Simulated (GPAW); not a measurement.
# Al3Cu (Pm-3m) in GPAW: notebook

One crystal, Al3Cu, is run at these levels: PBEsol; tasks: relaxation of cell and atoms.

Program: GPAW 26.7.0. These are calculated values, not measurements. Logs are shortened: lines on timing, memory, paths and dates and some standing lists are left out, and cuts for length are marked. The log counts tension as positive stress, the text compression.

**1. The crystal as given**

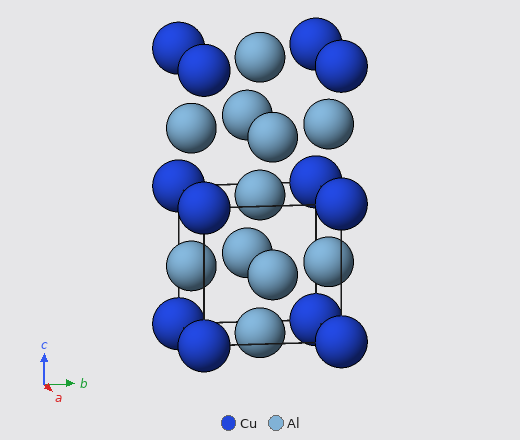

The structure, seen slightly off an axis (copper blue, aluminium light blue).

The cell comes from a database or a generator and needn't be the stable form of this composition.

**2. Relaxation of cell and atoms, PBEsol**

Contents of run.py:

```python
from ase import Atoms
from ase.filters import FrechetCellFilter
from ase.io import write
from ase.optimize import BFGS
from gpaw import GPAW, PW, setup_paths

setup_paths.insert(0, '.')

atoms = Atoms(['Cu', 'Al', 'Al', 'Al'],
              cell=[[3.924151, 0.0, 0.0],
                    [0.0, 3.924151, 0.0],
                    [0.0, 0.0, 3.924151]],
              scaled_positions=[[0.0, 0.0, 0.0],
                                [0.5, 0.5, 0.0],
                                [0.5, 0.0, 0.5],
                                [0.0, 0.5, 0.5]],
              pbc=True)

calc = GPAW(mode=PW(600),
            xc='PBEsol',
            kpts={'size': (7, 7, 7), 'gamma': True},
            occupations={'name': 'fermi-dirac', 'width': 0.05},
            nbands=22,
            convergence={'density': 1e-05, 'forces': 0.0001},
            maxiter=150,
            txt='gpaw.txt')
atoms.calc = calc
opt = BFGS(FrechetCellFilter(atoms), trajectory='relax.traj', logfile='-')
done = opt.run(fmax=0.02, steps=60)
calc.write('gs.gpw')
write('result.traj', atoms)
print('Converged:', done)
print('Cell:', atoms.cell.cellpar().round(4))
print('Volume:', round(atoms.get_volume(), 4))
print(atoms.get_scaled_positions().round(5))
```

Potentials or basis: PAW data sets generated in the run's folder for this functional, pw.

Started as:

```
$ gpaw-setup -f PBEsol Al Cu
$ OMP_NUM_THREADS=1 python run.py
```

gpaw.txt:

```text
__  _  _
 | _ |_)|_||  |
 |__||  | ||/\| - 26.7.0

Input parameters:
  mode=PW(ecut=600.0),
  convergence={'density': 1e-05, 'forces': 0.0001},
  kpts=MonkhorstPack(size=(7, 7, 7), gamma=True),
  maxiter=150,
  nbands=22,
  occupations=Occupations(name='fermi-dirac', width=0.05),
  xc=XC(name='PBEsol')

Diagonalizing LCAO Hamiltonian
Converting LCAO to pw mode
   .---------.
  /|         |
 * |         |
 |Al         |
 | |         |
 | .--Al-----.
 |/    Al   /
 Cu--------*

Atoms  # Å, Bohr magnetons
|   | symbol |        x |        y |        z |    initial magnetic moments |
|---|--------|----------|----------|----------|-----------------------------|
| 0 |     Cu | 0.000000 | 0.000000 | 0.000000 | ( 0.0000,  0.0000,  0.0000) |
| 1 |     Al | 1.962076 | 1.962076 | 0.000000 | ( 0.0000,  0.0000,  0.0000) |
| 2 |     Al | 1.962076 | 0.000000 | 1.962076 | ( 0.0000,  0.0000,  0.0000) |
| 3 |     Al | 0.000000 | 1.962076 | 1.962076 | ( 0.0000,  0.0000,  0.0000) |

Unit cell  # Å
| periodic |        x |        y |        z |  lengths |    angles |
|----------|----------|----------|----------|----------|-----------|
|      yes | 3.924151 | 0.000000 | 0.000000 | 3.924151 | 90.000000 |
|      yes | 0.000000 | 3.924151 | 0.000000 | 3.924151 | 90.000000 |
|      yes | 0.000000 | 0.000000 | 3.924151 | 3.924151 | 90.000000 |

Number of symmetries: 48
Symmetry operations  # r_c * U_cc + t_c -> r_c
|    | kind |            matrix            |
|----|------|------------------------------|
|  0 |  E   |  1, 0, 0,  0, 1, 0,  0, 0, 1 |
|  1 |  σ   |  1, 0, 0,  0, 1, 0,  0, 0,-1 |
|  2 |  σ   |  1, 0, 0,  0, 0, 1,  0, 1, 0 |
|  3 |  C4  |  1, 0, 0,  0, 0, 1,  0,-1, 0 |
|  4 |  C4  |  1, 0, 0,  0, 0,-1,  0, 1, 0 |
|  5 |  σ   |  1, 0, 0,  0, 0,-1,  0,-1, 0 |
|  6 |  σ   |  1, 0, 0,  0,-1, 0,  0, 0, 1 |
|  7 |  C2  |  1, 0, 0,  0,-1, 0,  0, 0,-1 |
|  8 |  σ   |  0, 1, 0,  1, 0, 0,  0, 0, 1 |
|  9 |  C2  |  0, 1, 0,  1, 0, 0,  0, 0,-1 |
| 10 |  C3  |  0, 1, 0,  0, 0, 1,  1, 0, 0 |
| 11 |  S6  |  0, 1, 0,  0, 0, 1, -1, 0, 0 |
| 12 |  S6  |  0, 1, 0,  0, 0,-1,  1, 0, 0 |
| 13 |  C3  |  0, 1, 0,  0, 0,-1, -1, 0, 0 |
| 14 |  C4  |  0, 1, 0, -1, 0, 0,  0, 0, 1 |
| 15 |  S4  |  0, 1, 0, -1, 0, 0,  0, 0,-1 |
| 16 |  C3  |  0, 0, 1,  1, 0, 0,  0, 1, 0 |
| 17 |  S6  |  0, 0, 1,  1, 0, 0,  0,-1, 0 |
| 18 |  σ   |  0, 0, 1,  0, 1, 0,  1, 0, 0 |
| 19 |  C4  |  0, 0, 1,  0, 1, 0, -1, 0, 0 |
| 20 |  C2  |  0, 0, 1,  0,-1, 0,  1, 0, 0 |
| 21 |  S4  |  0, 0, 1,  0,-1, 0, -1, 0, 0 |
[... 202 lines left out ...]
|          2 |         3.287 |     2.000 |
|          3 |         3.999 |     2.000 |
|          4 |         3.999 |     2.000 |
|          5 |         3.999 |     2.000 |
|          6 |         5.164 |     2.000 |
|          7 |         5.164 |     2.000 |
[... 8 lines left out ...]
|         16 |        14.524 |     0.000 |
|         17 |        14.524 |     0.000 |
|        ... |               |           |
|         21 |        18.501 |     0.000 |

No gap
No difference between direct/indirect transitions

Stress tensor  # eV/Ang^3
|        x |        y |        z |
|----------|----------|----------|
| 0.012791 | 0.000000 | 0.000000 |
| 0.000000 | 0.012791 | 0.000000 |
| 0.000000 | 0.000000 | 0.012791 |

Forces  # eV/Ang
|       x |        y |        z |
|---------|----------|----------|
| 0.00000 |  0.00000 |  0.00000 |  # Cu   0
| 0.00000 | -0.00000 | -0.00000 |  # Al   1
| 0.00000 |  0.00000 | -0.00000 |  # Al   2
| 0.00000 |  0.00000 |  0.00000 |  # Al   3

Interpolating wave functions to new cell

         Al
            Al
              Al
       Cu

Atoms  # Å, Bohr magnetons
|   | symbol |         x |         y |         z |    initial magnetic moments |
|---|--------|-----------|-----------|-----------|-----------------------------|
| 0 |     Cu |  0.000000 |  0.000000 |  0.000000 | ( 0.0000,  0.0000,  0.0000) |
| 1 |     Al |  1.960722 |  1.960722 | -0.000000 | ( 0.0000,  0.0000,  0.0000) |
| 2 |     Al |  1.960722 | -0.000000 |  1.960722 | ( 0.0000,  0.0000,  0.0000) |
| 3 |     Al | -0.000000 |  1.960722 |  1.960722 | ( 0.0000,  0.0000,  0.0000) |

Unit cell  # Å
| periodic |         x |         y |        z |  lengths |    angles |
|----------|-----------|-----------|----------|----------|-----------|
|      yes |  3.921444 | -0.000000 | 0.000000 | 3.921444 | 90.000000 |
|      yes | -0.000000 |  3.921444 | 0.000000 | 3.921444 | 90.000000 |
|      yes |  0.000000 |  0.000000 | 3.921444 | 3.921444 | 90.000000 |

Number of symmetries: 48
Symmetry operations  # r_c * U_cc + t_c -> r_c
|    | kind |            matrix            |
|----|------|------------------------------|
|  0 |  E   |  1, 0, 0,  0, 1, 0,  0, 0, 1 |
|  1 |  σ   |  1, 0, 0,  0, 1, 0,  0, 0,-1 |
|  2 |  σ   |  1, 0, 0,  0, 0, 1,  0, 1, 0 |
|  3 |  C4  |  1, 0, 0,  0, 0, 1,  0,-1, 0 |
|  4 |  C4  |  1, 0, 0,  0, 0,-1,  0, 1, 0 |
|  5 |  σ   |  1, 0, 0,  0, 0,-1,  0,-1, 0 |
|  6 |  σ   |  1, 0, 0,  0,-1, 0,  0, 0, 1 |
|  7 |  C2  |  1, 0, 0,  0,-1, 0,  0, 0,-1 |
|  8 |  σ   |  0, 1, 0,  1, 0, 0,  0, 0, 1 |
|  9 |  C2  |  0, 1, 0,  1, 0, 0,  0, 0,-1 |
| 10 |  C3  |  0, 1, 0,  0, 0, 1,  1, 0, 0 |
| 11 |  S6  |  0, 1, 0,  0, 0, 1, -1, 0, 0 |
| 12 |  S6  |  0, 1, 0,  0, 0,-1,  1, 0, 0 |
| 13 |  C3  |  0, 1, 0,  0, 0,-1, -1, 0, 0 |
| 14 |  C4  |  0, 1, 0, -1, 0, 0,  0, 0, 1 |
| 15 |  S4  |  0, 1, 0, -1, 0, 0,  0, 0,-1 |
| 16 |  C3  |  0, 0, 1,  1, 0, 0,  0, 1, 0 |
| 17 |  S6  |  0, 0, 1,  1, 0, 0,  0,-1, 0 |
| 18 |  σ   |  0, 0, 1,  0, 1, 0,  1, 0, 0 |
| 19 |  C4  |  0, 0, 1,  0, 1, 0, -1, 0, 0 |
| 20 |  C2  |  0, 0, 1,  0,-1, 0,  1, 0, 0 |
| 21 |  S4  |  0, 0, 1,  0,-1, 0, -1, 0, 0 |
[... 196 lines left out ...]
|          2 |         3.300 |     2.000 |
|          3 |         4.013 |     2.000 |
|          4 |         4.013 |     2.000 |
|          5 |         4.013 |     2.000 |
|          6 |         5.181 |     2.000 |
|          7 |         5.181 |     2.000 |
[... 8 lines left out ...]
|         16 |        14.550 |     0.000 |
|         17 |        14.550 |     0.000 |
|        ... |               |           |
|         21 |        18.544 |     0.000 |

No gap
No difference between direct/indirect transitions

Stress tensor  # eV/Ang^3
|         x |         y |        z |
|-----------|-----------|----------|
|  0.011596 | -0.000000 | 0.000000 |
| -0.000000 |  0.011596 | 0.000000 |
|  0.000000 |  0.000000 | 0.011596 |

Forces  # eV/Ang
|        x |        y |        z |
|----------|----------|----------|
|  0.00000 |  0.00000 |  0.00000 |  # Cu   0
| -0.00000 | -0.00000 |  0.00000 |  # Al   1
|  0.00000 |  0.00000 | -0.00000 |  # Al   2
|  0.00000 |  0.00000 |  0.00000 |  # Al   3

Interpolating wave functions to new cell

         Al
            Al
              Al
       Cu

Atoms  # Å, Bohr magnetons
|   | symbol |        x |         y |         z |    initial magnetic moments |
|---|--------|----------|-----------|-----------|-----------------------------|
| 0 |     Cu | 0.000000 | -0.000000 | -0.000000 | ( 0.0000,  0.0000,  0.0000) |
| 1 |     Al | 1.947918 |  1.947918 |  0.000000 | ( 0.0000,  0.0000,  0.0000) |
| 2 |     Al | 1.947918 |  0.000000 |  1.947918 | ( 0.0000,  0.0000,  0.0000) |
| 3 |     Al | 0.000000 |  1.947918 |  1.947918 | ( 0.0000,  0.0000,  0.0000) |

Unit cell  # Å
| periodic |        x |        y |        z |  lengths |    angles |
|----------|----------|----------|----------|----------|-----------|
|      yes | 3.895836 | 0.000000 | 0.000000 | 3.895836 | 90.000000 |
|      yes | 0.000000 | 3.895836 | 0.000000 | 3.895836 | 90.000000 |
|      yes | 0.000000 | 0.000000 | 3.895836 | 3.895836 | 90.000000 |

Number of symmetries: 48
Symmetry operations  # r_c * U_cc + t_c -> r_c
|    | kind |            matrix            |
|----|------|------------------------------|
|  0 |  E   |  1, 0, 0,  0, 1, 0,  0, 0, 1 |
|  1 |  σ   |  1, 0, 0,  0, 1, 0,  0, 0,-1 |
|  2 |  σ   |  1, 0, 0,  0, 0, 1,  0, 1, 0 |
|  3 |  C4  |  1, 0, 0,  0, 0, 1,  0,-1, 0 |
|  4 |  C4  |  1, 0, 0,  0, 0,-1,  0, 1, 0 |
|  5 |  σ   |  1, 0, 0,  0, 0,-1,  0,-1, 0 |
|  6 |  σ   |  1, 0, 0,  0,-1, 0,  0, 0, 1 |
|  7 |  C2  |  1, 0, 0,  0,-1, 0,  0, 0,-1 |
|  8 |  σ   |  0, 1, 0,  1, 0, 0,  0, 0, 1 |
|  9 |  C2  |  0, 1, 0,  1, 0, 0,  0, 0,-1 |
| 10 |  C3  |  0, 1, 0,  0, 0, 1,  1, 0, 0 |
| 11 |  S6  |  0, 1, 0,  0, 0, 1, -1, 0, 0 |
| 12 |  S6  |  0, 1, 0,  0, 0,-1,  1, 0, 0 |
| 13 |  C3  |  0, 1, 0,  0, 0,-1, -1, 0, 0 |
| 14 |  C4  |  0, 1, 0, -1, 0, 0,  0, 0, 1 |
| 15 |  S4  |  0, 1, 0, -1, 0, 0,  0, 0,-1 |
| 16 |  C3  |  0, 0, 1,  1, 0, 0,  0, 1, 0 |
| 17 |  S6  |  0, 0, 1,  1, 0, 0,  0,-1, 0 |
| 18 |  σ   |  0, 0, 1,  0, 1, 0,  1, 0, 0 |
| 19 |  C4  |  0, 0, 1,  0, 1, 0, -1, 0, 0 |
| 20 |  C2  |  0, 0, 1,  0,-1, 0,  1, 0, 0 |
| 21 |  S4  |  0, 0, 1,  0,-1, 0, -1, 0, 0 |
[... 198 lines left out ...]
|          2 |         3.422 |     2.000 |
|          3 |         4.149 |     2.000 |
|          4 |         4.149 |     2.000 |
|          5 |         4.149 |     2.000 |
|          6 |         5.345 |     2.000 |
|          7 |         5.345 |     2.000 |
[... 8 lines left out ...]
|         16 |        14.791 |     0.000 |
|         17 |        14.791 |     0.000 |
|        ... |               |           |
|         21 |        18.958 |     0.000 |

No gap
No difference between direct/indirect transitions

Stress tensor  # eV/Ang^3
|         x |         y |         z |
|-----------|-----------|-----------|
| -0.000322 | -0.000000 |  0.000000 |
| -0.000000 | -0.000322 |  0.000000 |
|  0.000000 |  0.000000 | -0.000322 |

Forces  # eV/Ang
|        x |        y |       z |
|----------|----------|---------|
| -0.00000 | -0.00000 | 0.00000 |  # Cu   0
|  0.00000 |  0.00000 | 0.00000 |  # Al   1
|  0.00000 | -0.00000 | 0.00000 |  # Al   2
| -0.00000 |  0.00000 | 0.00000 |  # Al   3

# Writing to gs.gpw (mode='')
```

It took 65 s on 1 thread of Intel Xeon Platinum 8259CL at 2.50GHz (Skylake/Cascade Lake), shared host; peak memory 0.2 GiB.

Results:

| Item | Value |
| --- | --- |
| Free energy | -16.6382 eV |
| Relaxed volume | 14.78 Å³/atom |
| Relaxed cell | a = 3.896 Å, b = 3.896 Å, c = 3.896 Å, α = 90.00°, β = 90.00°, γ = 90.00° |
| Space group after relaxing | Pm-3m (No. 221) |
| Energy gained by relaxing | 2.1 meV/atom |
| Ionic steps | 3 |
| Pressure after relaxing | 0.1 GPa |
| Band gap on the k mesh | none (metal or under the smearing width) |

The path:
```csv
step,energy change (eV),largest force (eV/Å),pressure (GPa),volume (Å³)
1,0.0000,0.0000,-2.05,60.43
2,-0.0015,0.0000,-1.86,60.30
3,-0.0082,0.0000,0.05,59.13
```

Final structure:
```
CELL_PARAMETERS angstrom
3.89584 0.00000 0.00000
0.00000 3.89584 0.00000
0.00000 0.00000 3.89584
ATOMIC_POSITIONS crystal
Cu 0.00000 0.00000 0.00000
Al 0.50000 0.50000 0.00000
Al 0.50000 0.00000 0.50000
Al 0.00000 0.50000 0.50000
```

Caveat: later steps reuse the first step's grids. Zero-point motion and thermal expansion aren't in these numbers.

**3. Relaxation of cell and atoms, PBEsol, target pressure 2 GPa, at which the enthalpy is minimised**

Edit run.py of step 2 so:

```diff
@@ -4,2 +4,3 @@
 from ase.optimize import BFGS
+from ase.units import GPa
 from gpaw import GPAW, PW, setup_paths
@@ -27,3 +28,3 @@
 atoms.calc = calc
-opt = BFGS(FrechetCellFilter(atoms), trajectory='relax.traj', logfile='-')
+opt = BFGS(FrechetCellFilter(atoms, scalar_pressure=2 * GPa), trajectory='relax.traj', logfile='-')
 done = opt.run(fmax=0.02, steps=60)
```

Potentials or basis: PAW data sets generated in the run's folder for this functional, pw.

Started as:

```
$ gpaw-setup -f PBEsol Al Cu
$ OMP_NUM_THREADS=1 python run.py
```

It took 70 s on 1 thread of Intel Xeon Platinum 8259CL at 2.50GHz (Skylake/Cascade Lake), shared host; peak memory 0.19 GiB.

Results (log left out):

```
Free energy                                            : -16.6297 eV
Relaxed volume                                         : 14.49 Å³/atom
Relaxed cell                                           : a = 3.870 Å, b = 3.870 Å, c = 3.870 Å, α = 90.00°, β = 90.00°, γ = 90.00°
Space group after relaxing                             : Pm-3m (No. 221)
Energy change on relaxing (the enthalpy is what falls) : -0.0 meV/atom
Ionic steps                                            : 3
Pressure after relaxing                                : 2.2 GPa
Band gap on the k mesh                                 : none (metal or under the smearing width)
```

Final structure:
```
Cu Al
1.0
     3.86973    0.00000    0.00000
     0.00000    3.86973    0.00000
     0.00000    0.00000    3.86973
Cu Al
1 3
Direct
  0.00000 0.00000 0.00000
  0.50000 0.50000 0.00000
  0.50000 0.00000 0.50000
  0.00000 0.50000 0.50000
```

Levels at points of the mesh, in eV from the Fermi level:
```tsv
k point	band 8	band 9	band 10	band 11	band 12	band 13
(0.00, 0.00, 0.00)	-2.39	-2.39	-0.54	0.64	0.64	6.68
```

Caveat: later steps reuse the first step's grids. Zero-point motion and thermal expansion aren't in these numbers.
